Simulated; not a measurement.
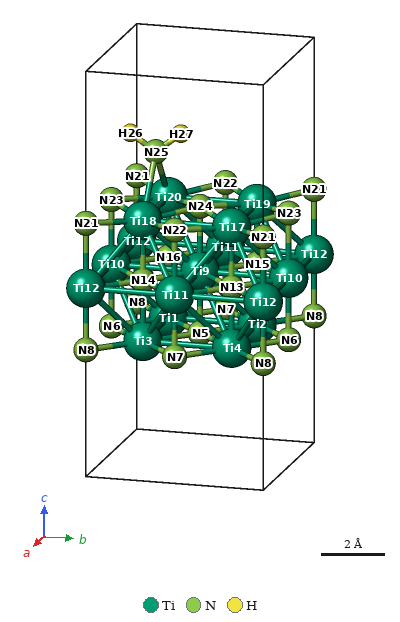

The starting structure (ball-and-stick view of the cell of the calculation, with the vacuum cut short, seen slightly off an axis; atoms are numbered from 1 in the order of the input). An atom can appear more than once, as a periodic image.

Ti12H2N13: geometry relaxation (part 1 of 4)

System: Ti12H2N13 (slab, 27 atoms in the cell).
Method: DFT PBE+D3(BJ), scalar-relativistic, plane waves, PAW, spin-polarised.

The structure derives from an entry of the Crystallography Open Database. The input holds or restrains some coordinates. It belongs to a series of runs on one base structure; here: 1 NH2 a cell, anchor, over a hollow N-N site. Figures and captions count atoms from 1; the log counts them from 0 in places.

**The program's output**
```
Engine: dft, aarch64-unknown-linux-gnu
Pseudopotentials: kind: paw
Pseudopotential: Ti, paw, valence charge 12, recommended cutoff 420 eV (normal), Ti.paw
Pseudopotential: N, paw, valence charge 5, recommended cutoff 420 eV (normal), N.paw
Pseudopotential: H, paw, valence charge 1, recommended cutoff 420 eV (normal), H.paw
Functional definition: PBE
  parameter kappa = 0.804
  parameter beta = 0.06672455060314922
  exchange = pbe_x(kappa = kappa, mu = beta*pi^2/3)
  correlation = pbe_c(beta = beta)
Crystal: 27 atoms, lattice volume = 807.228 Å³
Basis set: ecut = 420 eV, 15733 PW (Γ), exchange–correlation on 80×80×320 points (8 copies of the dense FFT grid, shifted against one another)
Bands: 133, of which v1, the nominal top of the filled ones, is band 106 counted from 1 (105 counted from 0)
Symmetry: 2 space group operations
k-points: 5 of 9
Non-local potential: Ti, projectors of the file, l = 0: 3, l = 1: 2, l = 2: 3, l = 3: 1
Non-local potential: N, projectors of the file, l = 0: 2, l = 1: 2, l = 2: 1
Non-local potential: H, projectors of the file, l = 0: 2, l = 1: 1
PAW form: soft (Blöchl's): semilocal exchange-correlation on the pseudo side does not see the compensation charge
PAW one-centre angular grid: Ti, 590 points (default); XC on 64 Gauss nodes
PAW one-centre angular grid: N, 110 points (default); XC on 64 Gauss nodes
PAW one-centre angular grid: H, 110 points (default); XC on 64 Gauss nodes
Initial density: superposition of atomic densities (neutral atoms: chi_scale 0, normalization atom)
Starting moments: Σ|m| = 1 μB on 1 of 27 sites
Initial wavefunctions: pseudopotential atomic-orbital guess
Functional: x = pbe(κ = 0.804, μ = 0.2195149727645171), c = pbe(β = 0.06672455060314922)
SCF iter   1: F=—  HF=-35093.500419 eV  |F-HF|=—  |Δ(HF+E_count)|=         —  Δρ=5.83e-2 (↑5.72e-2 ↓5.83e-2)  dr2=1.68e2  dr2_m=2.14e-1  M=0.823 μB ∫|m|=1.049 μB  β_m=1.00  ethr=3.10e-3  p=0.000 e·Å  D=7.20e-7 V/Å  ΔV_dip=-0.00 eV  dr2_dipole=3.26e-1  V_vac-E_F(+/−)=7.96/7.96 eV  ⟨swp⟩=7.0  Hψ=6699  notcnv=0
Mixer restart at iter 1: flushing history
efield: sawtooth ramp at fractional position 0.9745 (placed from the atoms, in the widest stretch of the axis that holds none; the zero of the levels goes with the place), width 0.0400; the density the first Hamiltonian is built on has a dipole p = 0.000 e·Å; the dipole correction subtracts the counter field D = 7.20e-7 V/Å, which shifts the + side's vacuum level by -0.00 eV against the − side's; the planar-averaged density in the ramp window peaks in size at 3.2e-6 e/Å³
preconditioner: auto → Resta (q_TF=auto, 2.182 Å⁻¹)  ε∞=2.8  [insulator: Δε(μ)=0.100 eV  Ē_g=10.441 eV  σ=0.100 eV  W_gap=0.52  n_scr=122 (ndim 8)  ℏωp=14.0 eV  f_vac=0.605  D(μ)=7.56/eV (n_scr^D=28)  ε∞_Penn≈2.8  vacuum switching on, ρ_ref=7.9e-3 e/Å³]
spin=Collinear: Resta preconditioning applied to the charge; magnetization (m = ρ↑ − ρ↓) channel mixes plain (no charge-response kernel on spin).
SCF iter   2: F=—  HF=-35063.585578 eV  |F-HF|=—  |Δ(HF+E_count)|=    2.99e1  Δρ=2.35e-2 (↑2.29e-2 ↓2.35e-2)  dr2=5.78e1  dr2_m=5.68e-2  M=0.410 μB ∫|m|=0.815 μB  β_m=0.30  ethr=3.10e-3  p=-0.156 e·Å  D=-3.49e-2 V/Å  ΔV_dip=0.80 eV  dr2_dipole=9.89e0  V_vac-E_F(+/−)=6.39/5.59 eV  ⟨swp⟩=5.1  Hψ=3397  notcnv=0  defer=194
preconditioner: auto → LDOS  [metal: Δε(μ)=0.039 eV  Ē_g=8.406 eV  σ=0.100 eV  W_gap=0.21  n_scr=122 (ndim 8)  ℏωp=14.0 eV  f_vac=0.612  D(μ)=17.04/eV (n_scr^D=94)]
spin=Collinear: LDOS preconditioning applied to the charge; magnetization (m = ρ↑ − ρ↓) channel mixes plain (no charge-response kernel on spin).
density mixer auto → msr1: a metal under ldos (density of states about μ 1.40 of a free-electron gas's, 122 screened modes)
SCF iter   3: F=—  HF=-35062.825974 eV  |F-HF|=—  |Δ(HF+E_count)|=   7.60e-1  Δρ=1.47e-2 (↑1.40e-2 ↓1.47e-2)  dr2=1.63e1  dr2_m=1.80e-1  M=0.095 μB ∫|m|=0.546 μB  β_m=0.51  ethr=3.10e-3  p=-0.084 e·Å  D=-1.88e-2 V/Å  ΔV_dip=0.43 eV  dr2_dipole=1.80e0  V_vac-E_F(+/−)=5.27/4.84 eV  ⟨swp⟩=4.8  Hψ=2375  notcnv=0  defer=158
SCF iter   4: F=—  HF=-35062.704900 eV  |F-HF|=—  |Δ(HF+E_count)|=   1.21e-1  Δρ=6.16e-3 (↑6.16e-3 ↓3.95e-3)  dr2=1.15e0  dr2_m=3.68e-2  M=-0.027 μB ∫|m|=0.307 μB  β_m=0.59  ethr=3.10e-3  p=-0.221 e·Å  D=-4.96e-2 V/Å  ΔV_dip=1.13 eV  dr2_dipole=1.29e-1  V_vac-E_F(+/−)=4.07/2.94 eV  ⟨swp⟩=4.2  Hψ=2298  notcnv=0  defer=170
SCF iter   5: F=—  HF=-35062.710936 eV  |F-HF|=—  |Δ(HF+E_count)|=   6.04e-3  Δρ=2.97e-3 (↑1.59e-3 ↓2.97e-3)  dr2=1.73e-1  dr2_m=1.07e-2  M=-0.034 μB ∫|m|=0.169 μB  β_m=0.55  ethr=5.45e-4  p=-0.241 e·Å  D=-5.40e-2 V/Å  ΔV_dip=1.23 eV  dr2_dipole=1.04e-2  V_vac-E_F(+/−)=3.93/2.69 eV  ⟨swp⟩=4.0  Hψ=2240  notcnv=0  defer=170
SCF iter   6: F=—  HF=-35062.750173 eV  |F-HF|=—  |Δ(HF+E_count)|=         —  Δρ=1.07e-3 (↑1.07e-3 ↓8.55e-4)  dr2=2.34e-2  dr2_m=3.55e-3  M=-0.031 μB ∫|m|=0.112 μB  β_m=0.55  ethr=8.20e-5  p=-0.235 e·Å  D=-5.27e-2 V/Å  ΔV_dip=1.20 eV  dr2_dipole=1.58e-3  V_vac-E_F(+/−)=3.77/2.56 eV  ⟨swp⟩=3.1  Hψ=2418  notcnv=0  defer=164
SCF iter   7: F=—  HF=-35062.761515 eV  |F-HF|=—  |Δ(HF+E_count)|=   1.13e-2  Δρ=4.87e-4 (↑4.87e-4 ↓4.58e-4)  dr2=4.09e-3  dr2_m=1.05e-3  M=-0.024 μB ∫|m|=0.077 μB  β_m=0.77  ethr=1.11e-5  p=-0.235 e·Å  D=-5.26e-2 V/Å  ΔV_dip=1.20 eV  dr2_dipole=7.10e-5  V_vac-E_F(+/−)=3.74/2.54 eV  ⟨swp⟩=2.5  Hψ=1820  notcnv=0  defer=164
SCF iter   8: F=—  HF=-35062.764970 eV  |F-HF|=—  |Δ(HF+E_count)|=   3.45e-3  Δρ=1.58e-4 (↑1.18e-4 ↓1.58e-4)  dr2=1.49e-3  dr2_m=7.85e-5  M=-0.011 μB ∫|m|=0.029 μB  β_m=0.77  ethr=1.94e-6  p=-0.231 e·Å  D=-5.17e-2 V/Å  ΔV_dip=1.18 eV  dr2_dipole=4.77e-4  V_vac-E_F(+/−)=3.73/2.55 eV  ⟨swp⟩=3.0  Hψ=2195  notcnv=0  defer=164
SCF iter   9: F=—  HF=-35062.765003 eV  |F-HF|=—  |Δ(HF+E_count)|=   3.29e-5  Δρ=8.43e-5 (↑7.95e-5 ↓8.43e-5)  dr2=3.16e-4  dr2_m=2.16e-5  M=-0.007 μB ∫|m|=0.016 μB  β_m=0.71  ethr=7.07e-7  p=-0.233 e·Å  D=-5.23e-2 V/Å  ΔV_dip=1.19 eV  dr2_dipole=7.25e-5  V_vac-E_F(+/−)=3.73/2.54 eV  ⟨swp⟩=2.5  Hψ=1895  notcnv=0  defer=164
SCF iter  10: F=—  HF=-35062.764997 eV  |F-HF|=—  |Δ(HF+E_count)|=   5.89e-6  Δρ=4.57e-5 (↑1.84e-5 ↓4.57e-5)  dr2=3.38e-5  dr2_m=5.08e-6  M=-0.004 μB ∫|m|=0.008 μB  β_m=0.82  ethr=1.50e-7  p=-0.234 e·Å  D=-5.25e-2 V/Å  ΔV_dip=1.20 eV  dr2_dipole=3.45e-6  V_vac-E_F(+/−)=3.74/2.54 eV  ⟨swp⟩=2.6  Hψ=1910  notcnv=0  defer=164
SCF iter  11: F=—  HF=-35062.765003 eV  |F-HF|=—  |Δ(HF+E_count)|=   5.50e-6  Δρ=2.00e-5 (↑2.00e-5 ↓1.53e-5)  dr2=2.56e-5  dr2_m=2.93e-7  M=-0.002 μB ∫|m|=0.003 μB  β_m=0.75  ethr=1.60e-8  p=-0.235 e·Å  D=-5.27e-2 V/Å  ΔV_dip=1.20 eV  dr2_dipole=6.44e-6  V_vac-E_F(+/−)=3.74/2.54 eV  ⟨swp⟩=3.3  Hψ=2195  notcnv=0  defer=164
SCF iter  12: F=—  HF=-35062.765003 eV  |F-HF|=—  |Δ(HF+E_count)|=   6.10e-7  Δρ=8.75e-6 (↑8.60e-6 ↓8.75e-6)  dr2=6.40e-6  dr2_m=1.07e-7  M=-0.001 μB ∫|m|=0.002 μB  β_m=0.66  ethr=1.22e-8  p=-0.235 e·Å  D=-5.27e-2 V/Å  ΔV_dip=1.20 eV  dr2_dipole=2.08e-6  V_vac-E_F(+/−)=3.74/2.54 eV  ⟨swp⟩=33.1  Hψ=15950  notcnv=0
SCF iter  13: F=-35062.765003 eV  HF=-35062.765003 eV  |F-HF|=3.63e-7  |Δ(HF+E_count)|=   3.95e-7  Δρ=3.56e-6 (↑3.56e-6 ↓3.03e-6)  dr2=4.50e-7  dr2_m=5.50e-8  M=-0.001 μB ∫|m|=0.001 μB  ethr=3.03e-9  p=-0.235 e·Å  D=-5.26e-2 V/Å  ΔV_dip=1.20 eV  dr2_dipole=1.32e-7  V_vac-E_F(+/−)=3.74/2.54 eV  ⟨swp⟩=14.2  Hψ=10464  notcnv=0
WARN: the starting moments were not kept: the SCF closed with an absolute magnetisation of 1.4e-3 μB, where they sum to 1 μB in size (1 site). That is at most 0.1 of that sum. Measured as dr2_m measures the in/out step, that magnetisation stands 6.3e-8 eV from none, at or under the dr2_threshold of 4.0e-5 eV: it is no larger than a step whose dr2_m would equal this threshold. The system may hold no moment; this SCF shows only that its start led to no more than that. To try another start: raise the starting moments (crystal.atoms[].spin, magnetization.per_species, magnetization.initial_magnetization, or on a non-collinear deck that types none of these the spinor_matrix: blocks that start its atoms; where the total moment is fixed, keep their sum and leave initial_magnetization as it is; typed ones take the place of any that the run laid by itself, positive ones on a crystal's lanthanoids without a Hubbard term where scf.initial_density.shell_occupations: [] is typed) or, if the notice of its spin-set hold's release reads "site moments contracting" or "site moments show no strong build", lengthen the hold (scf.mixing.spin_hold: { on: { confirm: 4 } }). Each may lead to a state that holds a moment. A second SCF, from the converged charge density, with the starting moments and any scf.initial_density.shell_occupations laid on it anew, would have followed, and was not run: the deck does not ask for one (magnetization.retry_lost_moments is false, the default). To let it run, set magnetization.retry_lost_moments: true and run the deck again, where that key's refused combinations let it; where memory then withholds it, that run's warning says so.
SCF 1 converged in 13 iterations: F = -35062.765003 eV  dr2 = 4.50e-7
  greatest PAW one-centre occupation: 0.999 electrons in one spin orbital (limit 2), on the Ti atom at site 19 (counted from 0), in its partial waves of l = 0
relax step   1: F+E_penalty+E_count = -35062.76500259 eV  Δ(F+E_penalty+E_count) = +0.000e0 eV  max|allowed force component| = 2.482e0 eV/Å  Δτ_max = 0.0000 Å  (13 SCF iters, dr2 threshold 4.00e-5 eV, accepted)
Initial density: handed on by an earlier stage of this run
Starting moments: Σ|m| = 1 μB on 1 of 27 sites; this step starts from the density that it was given
Initial wavefunctions: those handed on with the density
iter 1 solved again at ethr=5.32e-4 eV; its pass at ethr=3.10e-3 eV (dr2=1.12e0 eV) is discarded
SCF iter   1: F=—  HF=-35063.770961 eV  |F-HF|=—  |Δ(HF+E_count)|=         —  Δρ=4.79e-3 (↑4.79e-3 ↓4.76e-3)  dr2=1.13e0  dr2_m=8.84e-3  M=-0.002 μB ∫|m|=0.027 μB  β_m=0.30  ethr=5.32e-4  p=-0.235 e·Å  D=-5.26e-2 V/Å  ΔV_dip=1.20 eV  dr2_dipole=1.40e-1  V_vac-E_F(+/−)=3.69/2.49 eV  ⟨swp⟩=1.8  Hψ=4708  notcnv=0  defer=170
efield: sawtooth ramp at fractional position 0.9745 (handed on by an earlier solve), width 0.0400; the density the first Hamiltonian is built on has a dipole p = -0.235 e·Å; the dipole correction subtracts the counter field D = -5.26e-2 V/Å, which shifts the + side's vacuum level by +1.20 eV against the − side's; the planar-averaged density in the ramp window peaks in size at 4.5e-6 e/Å³
preconditioner: auto → LDOS  [metal: Δε(μ)=0.084 eV  Ē_g=8.166 eV  σ=0.100 eV  W_gap=0.41  n_scr=122 (ndim 8)  ℏωp=14.0 eV  f_vac=0.637  D(μ)=9.04/eV (n_scr^D=38)]
spin=Collinear: LDOS preconditioning applied to the charge; magnetization (m = ρ↑ − ρ↓) channel mixes plain (no charge-response kernel on spin).
SCF iter   2: F=—  HF=-35063.688251 eV  |F-HF|=—  |Δ(HF+E_count)|=   8.27e-2  Δρ=2.86e-3 (↑2.86e-3 ↓2.83e-3)  dr2=3.14e-1  dr2_m=4.92e-3  M=-0.001 μB ∫|m|=0.024 μB  β_m=0.46  ethr=5.32e-4  p=-0.217 e·Å  D=-4.86e-2 V/Å  ΔV_dip=1.11 eV  dr2_dipole=4.37e-2  V_vac-E_F(+/−)=3.61/2.51 eV  ⟨swp⟩=1.9  Hψ=1746  notcnv=0  defer=170
density mixer auto → msr1: a metal under ldos (density of states about μ 1.38 of a free-electron gas's, 122 screened modes)
SCF iter   3: F=—  HF=-35063.671773 eV  |F-HF|=—  |Δ(HF+E_count)|=   1.65e-2  Δρ=8.16e-4 (↑8.16e-4 ↓7.68e-4)  dr2=8.62e-3  dr2_m=7.67e-4  M=-0.000 μB ∫|m|=0.010 μB  β_m=0.50  ethr=1.49e-4  p=-0.184 e·Å  D=-4.13e-2 V/Å  ΔV_dip=0.94 eV  dr2_dipole=4.56e-4  V_vac-E_F(+/−)=3.47/2.53 eV  ⟨swp⟩=2.0  Hψ=2064  notcnv=0  defer=174
SCF iter   4: F=—  HF=-35063.673886 eV  |F-HF|=—  |Δ(HF+E_count)|=   2.11e-3  Δρ=3.29e-4 (↑3.27e-4 ↓3.29e-4)  dr2=1.65e-3  dr2_m=1.84e-4  M=-0.000 μB ∫|m|=0.006 μB  β_m=0.51  ethr=4.08e-6  p=-0.178 e·Å  D=-3.99e-2 V/Å  ΔV_dip=0.91 eV  dr2_dipole=9.90e-5  V_vac-E_F(+/−)=3.45/2.54 eV  ⟨swp⟩=3.0  Hψ=2278  notcnv=0  defer=174
SCF iter   5: F=—  HF=-35063.674424 eV  |F-HF|=—  |Δ(HF+E_count)|=   5.38e-4  Δρ=7.34e-5 (↑6.81e-5 ↓7.34e-5)  dr2=8.38e-5  dr2_m=2.06e-5  M=-0.000 μB ∫|m|=0.002 μB  β_m=0.57  ethr=7.82e-7  p=-0.172 e·Å  D=-3.86e-2 V/Å  ΔV_dip=0.88 eV  dr2_dipole=1.17e-5  V_vac-E_F(+/−)=3.43/2.55 eV  ⟨swp⟩=3.0  Hψ=1904  notcnv=0  defer=174
iter 6 did not close the SCF: its close was put off for a magnetic moment that had not settled (scf_convergence_deferred on its scf_iter line)
SCF iter   6: F=-35063.674455 eV  HF=-35063.674470 eV  |F-HF|=1.48e-5  |Δ(HF+E_count)|=   4.55e-5  Δρ=2.75e-5 (↑2.65e-5 ↓2.75e-5)  dr2=2.54e-5  dr2_m=2.29e-6  M=0.000 μB ∫|m|=0.001 μB  β_m=0.64  ethr=3.97e-8  p=-0.170 e·Å  D=-3.82e-2 V/Å  ΔV_dip=0.87 eV  dr2_dipole=3.23e-6  V_vac-E_F(+/−)=3.43/2.55 eV  ⟨swp⟩=27.3  Hψ=14990  notcnv=0
iter 7 did not close the SCF: its close was put off for a magnetic moment that had not settled (scf_convergence_deferred on its scf_iter line)
SCF iter   7: F=-35063.674462 eV  HF=-35063.674473 eV  |F-HF|=1.05e-5  |Δ(HF+E_count)|=   2.83e-6  Δρ=1.75e-5 (↑1.62e-5 ↓1.75e-5)  dr2=1.31e-5  dr2_m=2.28e-7  M=0.000 μB ∫|m|=0.000 μB  β_m=0.57  ethr=1.20e-8  p=-0.170 e·Å  D=-3.80e-2 V/Å  ΔV_dip=0.87 eV  dr2_dipole=1.34e-6  V_vac-E_F(+/−)=3.43/2.56 eV  ⟨swp⟩=15.1  Hψ=11757  notcnv=0
SCF iter   8: F=-35063.674469 eV  HF=-35063.674471 eV  |F-HF|=1.54e-6  |Δ(HF+E_count)|=   1.66e-6  Δρ=4.06e-6 (↑4.06e-6 ↓3.57e-6)  dr2=1.93e-6  dr2_m=1.42e-8  M=0.000 μB ∫|m|=0.000 μB  ethr=6.23e-9  p=-0.169 e·Å  D=-3.79e-2 V/Å  ΔV_dip=0.87 eV  dr2_dipole=6.84e-7  V_vac-E_F(+/−)=3.43/2.56 eV  ⟨swp⟩=12.4  Hψ=10921  notcnv=0
the starting moments were not kept: the SCF closed with an absolute magnetisation of 2.0e-4 μB, where they sum to 1 μB in size (1 site). That is at most 0.1 of that sum. Measured as dr2_m measures the in/out step, that magnetisation stands 2.8e-9 eV from none, at or under the dr2_threshold of 1.0e-4 eV: it is no larger than a step whose dr2_m would equal this threshold.
SCF 2 converged in 8 iterations: F = -35063.674469 eV  dr2 = 1.93e-6
[... from here on the iterations of each SCF are left out, up to the last one ...]
relax step   2: F+E_penalty+E_count = -35063.67446940 eV  Δ(F+E_penalty+E_count) = -9.095e-1 eV  max|allowed force component| = 1.130e0 eV/Å  Δτ_max = 0.1979 Å  (8 SCF iters, dr2 threshold 1.00e-4 eV, accepted)
[... from here on the SCF iterations and repeated set-up lines of each step are left out, up to the last step ...]
SCF 3 converged in 10 iterations: F = -35063.829783 eV  dr2 = 1.02e-5
```

Cost: the PBE+D3(BJ) relaxation behind this (27 atoms in its input) took 4.4 min on 8 threads of Arm Neoverse V1, with a peak memory of 4 GiB. Command: `dft run input.yaml --threads 8 --pin off --max-ram 20480MiB --backend cpu --events-out ev --progress --plain --runs-dir out`. The host was shared with other jobs. The program was a development build.
